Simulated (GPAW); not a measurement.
# YSi2 (P6/mmm) in GPAW: convergence with k mesh

Aim: find how far k mesh must go before the results for YSi2 settle, at PBE. This setting moves, with any that are tied to it; all else stays.

Everything below comes from runs of GPAW 26.7.0. Logs are shortened: lines on timing, memory, paths and dates and some standing lists are left out, and cuts for length are marked. The log counts tension as positive stress, the text compression.

## (1) The crystal as given

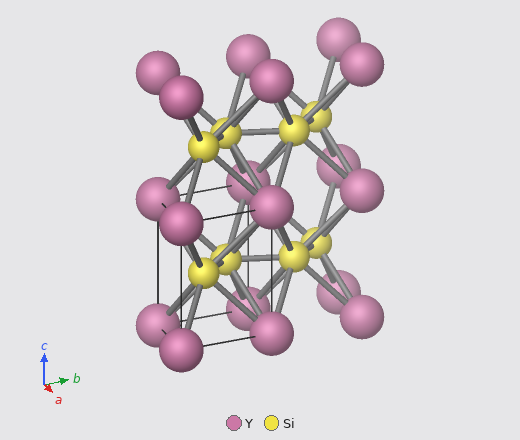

The structure, seen slightly off an axis (yttrium pink, silicon yellow).

## (2) With k mesh 2 × 2 × 2

Contents of run.py:

```python
from ase import Atoms
from ase.dft.bandgap import bandgap
from ase.io import write
from ase.units import GPa
from gpaw import GPAW, PW

atoms = Atoms(['Y', 'Si', 'Si'],
              cell=[[3.85, 0.0, 0.0],
                    [-1.925, 3.3341978046, 0.0],
                    [0.0, 0.0, 4.14]],
              scaled_positions=[[0.0, 0.0, 0.0],
                                [0.6666666667, 0.3333333333, 0.5],
                                [0.3333333333, 0.6666666667, 0.5]],
              pbc=True)

calc = GPAW(mode=PW(600),
            xc='PBE',
            kpts={'size': (2, 2, 2), 'gamma': True},
            occupations={'name': 'fermi-dirac', 'width': 0.05},
            nbands=21,
            convergence={'density': 1e-05, 'energy': 1e-05},
            maxiter=100,
            txt='gpaw.txt')
atoms.calc = calc
energy = atoms.get_potential_energy()
forces = atoms.get_forces()
stress = atoms.get_stress()
calc.write('gs.gpw')
write('result.traj', atoms)
print(f'Energy: {energy:.6f} eV')
print('Forces (eV/A):')
print(forces.round(4))
print('Stress (GPa):', (stress / GPa).round(3))
print('Fermi level:', round(calc.get_fermi_level(), 4), 'eV')
print(f'Gap: {bandgap(calc)[0]:.4f} eV, direct: {bandgap(calc, direct=True)[0]:.4f} eV')
```

Potentials or basis: GPAW PAW data sets (gpaw-data 1.2.1), pw.

Started as:

```bash
$ OMP_NUM_THREADS=1 python run.py
```

Wall time 5 s (1 thread of Arm Neoverse V1, shared host); peak memory 0.15 GiB.

What came out:

```yaml
Free_energy: -16.5828 eV
Pressure: 13.0 GPa
Band_gap_on_the_k_mesh: none (metal or under the smearing width)
```

## (3) With k mesh 3 × 3 × 2

Changes to run.py since step 2:

```diff
@@ -17,3 +17,3 @@
             xc='PBE',
-            kpts={'size': (2, 2, 2), 'gamma': True},
+            kpts={'size': (3, 3, 2), 'gamma': True},
             occupations={'name': 'fermi-dirac', 'width': 0.05},
```

Potentials or basis: GPAW PAW data sets (gpaw-data 1.2.1), pw.

Started as:

```bash
$ OMP_NUM_THREADS=1 python run.py
```

Wall time 5.9 s (1 thread of Arm Neoverse V1, shared host); peak memory 0.15 GiB.

What came out:

| Quantity | Value |
| --- | --- |
| Free energy | -16.9221 eV |
| Pressure | 13.4 GPa |
| Band gap on the k mesh | none (metal or under the smearing width) |

## (4) With k mesh 4 × 4 × 3

Changes to run.py since step 3:

```diff
@@ -17,3 +17,3 @@
             xc='PBE',
-            kpts={'size': (3, 3, 2), 'gamma': True},
+            kpts={'size': (4, 4, 3), 'gamma': True},
             occupations={'name': 'fermi-dirac', 'width': 0.05},
```

Started as:

```bash
$ OMP_NUM_THREADS=1 python run.py
```

It took 7 s on 1 thread of Arm Neoverse V1, shared host; peak memory 0.15 GiB.

What came out:

```
Free energy            : -16.9344 eV
Pressure               : 11.0 GPa
Band gap on the k mesh : none (metal or under the smearing width)
```

## (5) With k mesh 4 × 4 × 4

Changes to run.py since step 4:

```diff
@@ -17,3 +17,3 @@
             xc='PBE',
-            kpts={'size': (4, 4, 3), 'gamma': True},
+            kpts={'size': (4, 4, 4), 'gamma': True},
             occupations={'name': 'fermi-dirac', 'width': 0.05},
```

Started as:

```bash
$ OMP_NUM_THREADS=1 python run.py
```

Wall time 9.4 s (1 thread of Arm Neoverse V1, shared host); peak memory 0.15 GiB.

Results (log left out):

```yaml
Free_energy: -16.9040 eV
Pressure: 11.6 GPa
Band_gap_on_the_k_mesh: none (metal or under the smearing width)
```

## (6) With k mesh 5 × 5 × 4

Changes to run.py since step 5:

```diff
@@ -17,3 +17,3 @@
             xc='PBE',
-            kpts={'size': (4, 4, 4), 'gamma': True},
+            kpts={'size': (5, 5, 4), 'gamma': True},
             occupations={'name': 'fermi-dirac', 'width': 0.05},
```

Potentials or basis: GPAW PAW data sets (gpaw-data 1.2.1), pw.

Started as:

```bash
$ OMP_NUM_THREADS=1 python run.py
```

Wall time 11 s (1 thread of Arm Neoverse V1, shared host); peak memory 0.15 GiB.

Results (log left out):

| Property | Result |
| --- | --- |
| Free energy | -16.8841 eV |
| Pressure | 11.3 GPa |
| Band gap on the k mesh | none (metal or under the smearing width) |

## (7) With k mesh 6 × 6 × 5

Changes to run.py since step 6:

```diff
@@ -17,3 +17,3 @@
             xc='PBE',
-            kpts={'size': (5, 5, 4), 'gamma': True},
+            kpts={'size': (6, 6, 5), 'gamma': True},
             occupations={'name': 'fermi-dirac', 'width': 0.05},
```

Started as:

```bash
$ OMP_NUM_THREADS=1 python run.py
```

Wall time 15 s (1 thread of Arm Neoverse V1, shared host); peak memory 0.16 GiB.

It converged, with:

```
Free energy            : -16.8507 eV
Pressure               : 11.0 GPa
Band gap on the k mesh : none (metal or under the smearing width)
```

## (8) With k mesh 7 × 7 × 6

Changes to run.py since step 7:

```diff
@@ -17,3 +17,3 @@
             xc='PBE',
-            kpts={'size': (6, 6, 5), 'gamma': True},
+            kpts={'size': (7, 7, 6), 'gamma': True},
             occupations={'name': 'fermi-dirac', 'width': 0.05},
```

Started as:

```bash
$ OMP_NUM_THREADS=1 python run.py
```

Run time: 22 s. Hardware: 1 thread of Arm Neoverse V1, shared host; peak memory 0.17 GiB.

Results (log left out):

```
Free energy            : -16.8240 eV
Pressure               : 10.7 GPa
Band gap on the k mesh : none (metal or under the smearing width)
```

## (9) With k mesh 9 × 9 × 7

Changes to run.py since step 8:

```diff
@@ -17,3 +17,3 @@
             xc='PBE',
-            kpts={'size': (7, 7, 6), 'gamma': True},
+            kpts={'size': (9, 9, 7), 'gamma': True},
             occupations={'name': 'fermi-dirac', 'width': 0.05},
```

Potentials or basis: GPAW PAW data sets (gpaw-data 1.2.1), pw.

Started as:

```bash
$ OMP_NUM_THREADS=1 python run.py
```

Run time: 31 s. Hardware: 1 thread of Arm Neoverse V1, shared host; peak memory 0.19 GiB.

Results (log left out):

```yaml
Free_energy: -16.8107 eV
Pressure: 10.6 GPa
Band_gap_on_the_k_mesh: none (metal or under the smearing width)
```

## (10) With k mesh 11 × 11 × 9

Changes to run.py since step 9:

```diff
@@ -17,3 +17,3 @@
             xc='PBE',
-            kpts={'size': (9, 9, 7), 'gamma': True},
+            kpts={'size': (11, 11, 9), 'gamma': True},
             occupations={'name': 'fermi-dirac', 'width': 0.05},
```

Potentials or basis: GPAW PAW data sets (gpaw-data 1.2.1), pw.

Started as:

```bash
$ OMP_NUM_THREADS=1 python run.py
```

gpaw.txt:

```text
__  _  _
 | _ |_)|_||  |
 |__||  | ||/\| - 26.7.0

Input parameters:
  mode=PW(ecut=600.0),
  convergence={'density': 1e-05, 'energy': 1e-05},
  kpts=MonkhorstPack(size=(11, 11, 9), gamma=True),
  maxiter=100,
  nbands=21,
  occupations=Occupations(name='fermi-dirac', width=0.05),
  xc=XC(name='PBE')

Diagonalizing LCAO Hamiltonian
Converting LCAO to pw mode

         Si  Si

       Y

Atoms  # Å, Bohr magnetons
|   | symbol |         x |        y |        z |    initial magnetic moments |
|---|--------|-----------|----------|----------|-----------------------------|
| 0 |      Y |  0.000000 | 0.000000 | 0.000000 | ( 0.0000,  0.0000,  0.0000) |
| 1 |     Si |  1.925000 | 1.111399 | 2.070000 | ( 0.0000,  0.0000,  0.0000) |
| 2 |     Si | -0.000000 | 2.222799 | 2.070000 | ( 0.0000,  0.0000,  0.0000) |

Unit cell  # Å
| periodic |         x |        y |        z |  lengths |     angles |
|----------|-----------|----------|----------|----------|------------|
|      yes |  3.850000 | 0.000000 | 0.000000 | 3.850000 |  90.000000 |
|      yes | -1.925000 | 3.334198 | 0.000000 | 3.850000 |  90.000000 |
|      yes |  0.000000 | 0.000000 | 4.140000 | 4.140000 | 120.000000 |

Number of symmetries: 24
Symmetry operations  # r_c * U_cc + t_c -> r_c
|    | kind |            matrix            |
|----|------|------------------------------|
|  0 |  σ   |  1, 1, 0,  0,-1, 0,  0, 0, 1 |
|  1 |  C2  |  1, 1, 0,  0,-1, 0,  0, 0,-1 |
|  2 |  C6  |  1, 1, 0, -1, 0, 0,  0, 0, 1 |
|  3 |  S6  |  1, 1, 0, -1, 0, 0,  0, 0,-1 |
|  4 |  E   |  1, 0, 0,  0, 1, 0,  0, 0, 1 |
|  5 |  σ   |  1, 0, 0,  0, 1, 0,  0, 0,-1 |
|  6 |  σ   |  1, 0, 0, -1,-1, 0,  0, 0, 1 |
|  7 |  C2  |  1, 0, 0, -1,-1, 0,  0, 0,-1 |
|  8 |  σ   |  0, 1, 0,  1, 0, 0,  0, 0, 1 |
|  9 |  C2  |  0, 1, 0,  1, 0, 0,  0, 0,-1 |
| 10 |  C3  |  0, 1, 0, -1,-1, 0,  0, 0, 1 |
| 11 |  S3  |  0, 1, 0, -1,-1, 0,  0, 0,-1 |
| 12 |  C6  |  0,-1, 0,  1, 1, 0,  0, 0, 1 |
| 13 |  S6  |  0,-1, 0,  1, 1, 0,  0, 0,-1 |
| 14 |  σ   |  0,-1, 0, -1, 0, 0,  0, 0, 1 |
| 15 |  C2  |  0,-1, 0, -1, 0, 0,  0, 0,-1 |
| 16 |  σ   | -1, 0, 0,  1, 1, 0,  0, 0, 1 |
| 17 |  C2  | -1, 0, 0,  1, 1, 0,  0, 0,-1 |
| 18 |  C2  | -1, 0, 0,  0,-1, 0,  0, 0, 1 |
| 19 |  i   | -1, 0, 0,  0,-1, 0,  0, 0,-1 |
| 20 |  C3  | -1,-1, 0,  1, 0, 0,  0, 0, 1 |
| 21 |  S3  | -1,-1, 0,  1, 0, 0,  0, 0,-1 |
| 22 |  σ   | -1,-1, 0,  0, 1, 0,  0, 0, 1 |
| 23 |  C2  | -1,-1, 0,  0, 1, 0,  0, 0,-1 |

BZ-sampling:
  Number of BZ points: 1089
  Number of IBZ points: 80

  Monkhorst-Pack size: [11, 11, 9]
  Monkhorst-Pack shift: [0, 0, 0]

K-points  # in reciprocal-cell coordinates
|     |                                coordinates |     weight |
|-----|--------------------------------------------|------------|
|   0 | (  0.00000000,   0.00000000,   0.00000000) | 0.00091827 |
|   1 | (  0.00000000,   0.00000000,   0.11111111) | 0.00183655 |
|   2 | (  0.00000000,   0.00000000,   0.22222222) | 0.00183655 |
|   3 | (  0.00000000,   0.00000000,   0.33333333) | 0.00183655 |
|   4 | (  0.00000000,   0.00000000,   0.44444444) | 0.00183655 |
|   5 | (  0.09090909,   0.00000000,   0.00000000) | 0.00550964 |
|   6 | (  0.09090909,   0.00000000,   0.11111111) | 0.01101928 |
|   7 | (  0.09090909,   0.00000000,   0.22222222) | 0.01101928 |
|   8 | (  0.09090909,   0.00000000,   0.33333333) | 0.01101928 |
|   9 | (  0.09090909,   0.00000000,   0.44444444) | 0.01101928 |
| ... |                                            |            |
|  79 | (  0.45454545,   0.45454545,   0.44444444) | 0.01101928 |

Plane wave coefficients: 1794
Cutoff: 600.0 eV

Spin-components: 1 (collinear spins)
Bands:           21
Projectors:      16
Spin-degeneracy: 2
Datatype:        complex128

Parallelization:
  kpt:    1
  domain: 1
  band:   1

Density:
  Valence electrons: 19.0
  Components: 1
  Grid points: [24 24 24]
  Charge: 0.0  # |e|

Potential:
  Grid points: [24 24 24]

species:
  Y:
    name:    Yttrium
    Z:       39.0
    valence: 11
    core:    28
    charge:  0.0  # [|e|]
    compensation charges:
      type: gauss
      rc: 0.40  # [Å]
      lmax: 2
    cutoffs:
      filter: 2.39  # [Å]
      core: 1.70  # [Å]
    projectors
    | kind |    occ | energy [eV] | rcut [Å] |
    |------|--------|-------------|----------|
    |   4s |  2.000 |     -47.973 |    1.328 |
    |   5s |  2.000 |      -4.101 |    1.328 |
    |   4p |  6.000 |     -27.921 |    1.318 |
    |   5p |  0.000 |      -1.441 |    1.318 |
    |   4d |  1.000 |      -2.517 |    1.286 |
    |    d |        |      24.695 |    1.286 |

    Using partial waves for Y as LCAO basis

  Si:
    name:    Silicon
    Z:       14.0
    valence: 4
    core:    10
    charge:  0.0  # [|e|]
    compensation charges:
      type: gauss
      rc: 0.33  # [Å]
      lmax: 2
    cutoffs:
      filter: 1.86  # [Å]
      core: 2.06  # [Å]
    projectors
    | kind |    occ | energy [eV] | rcut [Å] |
    |------|--------|-------------|----------|
    |   3s |  2.000 |     -10.812 |    1.058 |
    |   3p |  2.000 |      -4.081 |    1.058 |
    |    s |        |      16.399 |    1.058 |
    |    p |        |      23.130 |    1.058 |
    |    d |        |       0.000 |    1.058 |

    Using partial waves for Si as LCAO basis

Reference energy: -107864.072433  # eV

eigensolver:
  PPCG
  Converge bands: occupied
  niter=2

density mixing:
  MSR1-Mixer
  Pratt-step length: 0.05
  Maximum mixing coefficient: 0.75
  Old densities: 10
  SVD Regularization: 0.005
  Good broyden scale: 1.0
  Trust region scale: 1.0
  Backstep threshold: 4.0
  History deletion threshold: 6.0
  Fourier metric: weight=20.0, sigma=0.015

occupation numbers:
  Fermi-Dirac:
    width: 0.0500  # eV

poisson solver:
  ecut: 4800.0  # eV

xc functional:
  name: PBE with 2 nearest neighbor stencil

convergence criteria:
- Maximum integral of absolute [dens]ity change: 1e-05 electrons / valence electron
- Maximum [total energy] change in last 3 cyles: 1e-05 eV / valence electron
- Maximum integral of absolute [eigenst]ate change: 4e-08 eV^2 / valence electron
maximum number of iterations: 100

SCF iterations
|iter     | |      energy | eigst |  dens |
|---------|-|-------------|-------|-------|
|iter:   1| |  -16.991474 | +0.13 |       |
|iter:   2| |  -16.939346 | -2.10 | -1.19 |
|iter:   3| |  -16.800158 | -1.99 | -1.23 |
|iter:   4| |  -16.809507 | -3.62 | -1.74 |
|iter:   5| |  -16.811804 | -3.79 | -2.08 |
|iter:   6| |  -16.811805 | -5.90 | -3.27 |
|iter:   7| |  -16.811804c| -7.37 | -3.69 |
|iter:   8| |  -16.811804c| -7.94c| -4.60 |
|iter:   9| |  -16.811804c| -8.65c| -5.29c|

Converged in 9 steps
Energy contributions relative to reference atoms: (reference = -107864.072433)

Energy contributions:
  Kinetic:          27.835501
  Coulomb:         -20.644227
  Zero:             -0.244343
  External:          0.000000
  Xc:              -23.751547
  Entropy:          -0.014374
  Spinorbit:         0.000000
  ----------------------------
  Free energy:     -16.818991
  Extrapolated:    -16.811804

dipole moment: (-7.188740, -12.451262, -15.460458)  # |e|*Ang

Fermi level: 9.577
Eigenvalues  # (at kpt = [0.000, 0.000, 0.000])
| band index |      eig [eV] | occ [0-2] |
|------------|---------------|-----------|
|          0 |       -33.037 |     2.000 |
|        ... |               |           |
|          2 |       -13.009 |     2.000 |
|          3 |       -13.009 |     2.000 |
|          4 |        -3.345 |     2.000 |
|          5 |         6.186 |     2.000 |
|          6 |         6.186 |     2.000 |
|          7 |         6.387 |     2.000 |
[... 8 lines left out ...]
|         16 |        13.893 |     0.000 |
|         17 |        15.429 |     0.000 |
|        ... |               |           |
|         20 |        21.698 |     0.000 |

No gap
No difference between direct/indirect transitions

Forces  # eV/Ang
|        x |        y |       z |
|----------|----------|---------|
| -0.00000 | -0.00000 | 0.00000 |  # Y    0
|  0.00000 |  0.00000 | 0.00000 |  # Si   1
| -0.00000 |  0.00000 | 0.00000 |  # Si   2

Stress tensor  # eV/Ang^3
|         x |         y |         z |
|-----------|-----------|-----------|
| -0.101996 |  0.000000 |  0.000000 |
|  0.000000 | -0.101996 |  0.000000 |
|  0.000000 |  0.000000 | -0.001212 |

# Writing to gs.gpw (mode='')
```

It took 51 s on 1 thread of Arm Neoverse V1, shared host; peak memory 0.22 GiB.

Results:

```yaml
Free_energy: -16.8190 eV
Pressure: 11.0 GPa
Band_gap_on_the_k_mesh: none (metal or under the smearing width)
```

## (11) Summary

```
     k mesh  energy less the tightest run, at zero smearing (meV/atom)  pressure (GPa)  SCF cycles  CPU time (s)  peak memory (GiB)
  2 × 2 × 2                                                      80.42           12.95           9             5               0.15
  3 × 3 × 2                                                     -35.37           13.42           9           5.9               0.15
  4 × 4 × 3                                                     -38.34           11.03           9             7               0.15
  4 × 4 × 4                                                     -27.31           11.63           9           9.4               0.15
  5 × 5 × 4                                                     -21.93           11.30           9            11               0.15
  6 × 6 × 5                                                     -10.81           10.95           9            15               0.16
  7 × 7 × 6                                                      -1.99           10.73           9            22               0.17
  9 × 9 × 7                                                       2.48           10.63           9            31               0.19
11 × 11 × 9                                                       0.00           10.96           9            51               0.22
```

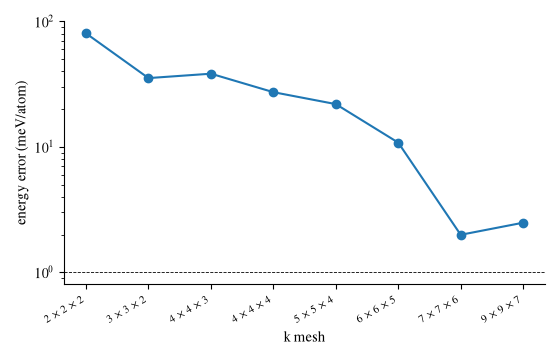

Size of the energy error against the tightest run, which is left out; errors under 0.01 meV/atom are drawn at 0.01, and the dashed line marks 1 meV/atom.

Not settled before the last step: the energy (to 1 meV/atom), the pressure (to 0.1 GPa). Meshes of other sizes hit other points, so gaps and Fermi surfaces needn't settle smoothly. The tightest run that finished is the yardstick and may itself not be fully converged.
